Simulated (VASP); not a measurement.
# Energy of TaSi₂ along an even scaling of the cell

System: TaSi₂ (9 atoms in the cell).
Method: Kohn-Sham DFT of a periodic cell, PBE, VASP PAW PBE potentials, recommended, no spin polarisation (VASP 6.6.1).

The 7 runs differ only in the geometry, by an even scaling of the cell at fixed fractional positions. The structure derives from an entry of the Crystallography Open Database.

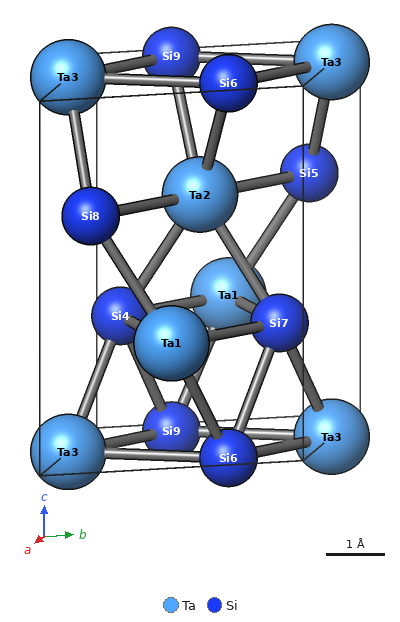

Figure 1. The structure of run 4 (ball-and-stick view of the cell of the calculation, seen slightly off an axis; atoms are numbered from 1 in the order of the input).

**INCAR of run 4**
```
PREC = Accurate
ENCUT = 520
EDIFF = 1E-7
ISMEAR = -1
SIGMA = 0.05
LREAL = False
LASPH = True
NELM = 60
ALGO = Normal
ISIF = 2
LWAVE = False
LCHARG = False
GGA = PE
NBANDS = 38
```

**KPOINTS of run 4**
```
Automatic mesh
0
Gamma
  7 7 4
```

**POSCAR of run 4**
```
TaSi2
1.0
    4.7839000000      0.0000000000      0.0000000000
   -2.3919500000      4.1429789292      0.0000000000
    0.0000000000      0.0000000000      6.5700000000
Ta Si
3 6
Direct
    0.0000000000      0.5000000000      0.3333333333
    0.5000000000      0.5000000000      0.6666666667
    0.5000000000      0.0000000000      0.0000000000
    0.3179400000      0.1589700000      0.3333333333
    0.1589700000      0.8410300000      0.6666666667
    0.8410300000      0.6820600000      0.0000000000
    0.6820600000      0.8410300000      0.3333333333
    0.8410300000      0.1589700000      0.6666666667
    0.1589700000      0.3179400000      0.0000000000
```

Command:
```bash
cat potpaw_PBE.64/Ta_pv/POTCAR potpaw_PBE.64/Si/POTCAR > POTCAR
mpirun -np 1 vasp_std > vasp.out
```

Run 2 has the same physical settings and fractional positions; its lattice vectors (Å) are:
```
   4.719245    0.000000    0.000000
  -2.359622    4.086986    0.000000
   0.000000    0.000000    6.481205
```

**Results, with one run withheld**

```tsv
run	volume per atom (Å³)	free energy per atom, from the lowest run given (meV)	pressure (GPa)
1	13.600	51.20	16.50
2	13.890	?	?
3	14.179	9.71	6.75
4	14.468	1.29	2.59
5	14.758	0.00	−1.16
6	15.047	5.14	−4.53
7	15.336	16.05	−7.56
```

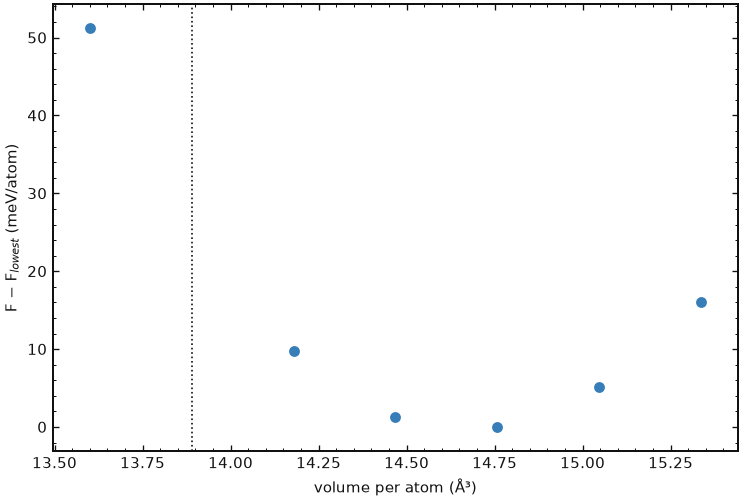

Figure 2. Free energy per atom of the runs given; the dotted line marks run 2.

What should run 2 give?

A cubic polynomial in V^(−2/3) (the Birch–Murnaghan form), fitted to the 6 runs given, misses them by under 0.01 meV per atom. With x = V^(−2/3) − 0.16782 Å⁻², it reads F = 0.27557 + 1281.5 x + 6.8986e+05 x² + 5.4351e+05 x³ (meV per atom). At run 2 it gives 26.02 meV per atom, and the run itself gives 26.05. The slope of the fit gives a pressure −dF/dV of 11.39 GPa there, and the run prints 11.37 GPa. The fit has its minimum at 14.667 Å³ per atom, where V d²F/dV² gives 186 GPa. Cell shape and fractional positions are held, so this is the stiffness under even scaling; the relaxed bulk modulus wasn't computed.

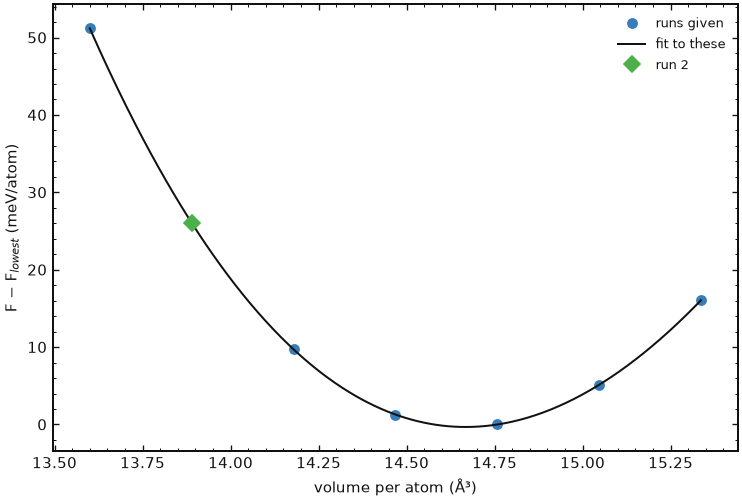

Figure 3. The fit and the withheld run.

**OSZICAR and lines of OUTCAR (run 2)**
```
N       E                     dE             d eps       ncg     rms          rms(c)
DAV:   1     0.391845770672E+03    0.39185E+03   -0.28128E+04  1824   0.142E+03
DAV:   2    -0.536511907421E+02   -0.44550E+03   -0.43336E+03  2050   0.367E+02
DAV:   3    -0.738458995193E+02   -0.20195E+02   -0.19711E+02  2316   0.680E+01
DAV:   4    -0.742136595568E+02   -0.36776E+00   -0.36531E+00  2304   0.902E+00
DAV:   5    -0.742184209727E+02   -0.47614E-02   -0.47583E-02  2262   0.111E+00    0.342E+01
DAV:   6    -0.722858219916E+02    0.19326E+01   -0.70006E+00  2304   0.125E+01    0.160E+01
DAV:   7    -0.720626302980E+02    0.22319E+00   -0.52363E-01  2304   0.378E+00    0.439E+00
DAV:   8    -0.720413036286E+02    0.21327E-01   -0.35402E-02  2292   0.896E-01    0.496E-01
DAV:   9    -0.720407362551E+02    0.56737E-03   -0.26546E-03  2400   0.282E-01    0.243E-01
DAV:  10    -0.720407312423E+02    0.50128E-05   -0.33266E-04  2250   0.105E-01    0.564E-02
DAV:  11    -0.720407146281E+02    0.16614E-04   -0.38395E-05  2272   0.305E-02    0.107E-02
DAV:  12    -0.720407132625E+02    0.13656E-05   -0.34284E-06  2346   0.870E-03    0.285E-03
DAV:  13    -0.720407127245E+02    0.53805E-06   -0.27156E-07  1952   0.241E-03    0.123E-03
DAV:  14    -0.720407124764E+02    0.24806E-06   -0.36113E-08  1338   0.945E-04    0.464E-04
DAV:  15    -0.720407124588E+02    0.17586E-07   -0.41943E-09  1344   0.396E-04
   1 F= -.72040712E+02 E0= -.72028445E+02  d E =-.245359E-01
[... from OUTCAR:]
  free energy    TOTEN  =       -72.04071246 eV
  energy without entropy =      -72.01617657  energy(sigma->0) =      -72.02844452
 E-fermi :   9.8227     XC(G=0): -12.2629     alpha+bet :-17.2605
  free  energy   TOTEN  =       -72.0407124588 eV
  energy  without entropy=      -72.0161765748  energy(sigma->0) =      -72.02844452
```

Notes: Spin–orbit coupling is left out, which matters for Ta.

Wall time of the runs with 9 atoms in the input: PBE equation of state (6 runs), 72 s to 1.7 min each; PBE single point, 1.8 min. They ran on one MPI rank of Intel Xeon Platinum 8488C (Sapphire Rapids). Each time covers all that its run computed. The hosts were shared with other jobs.
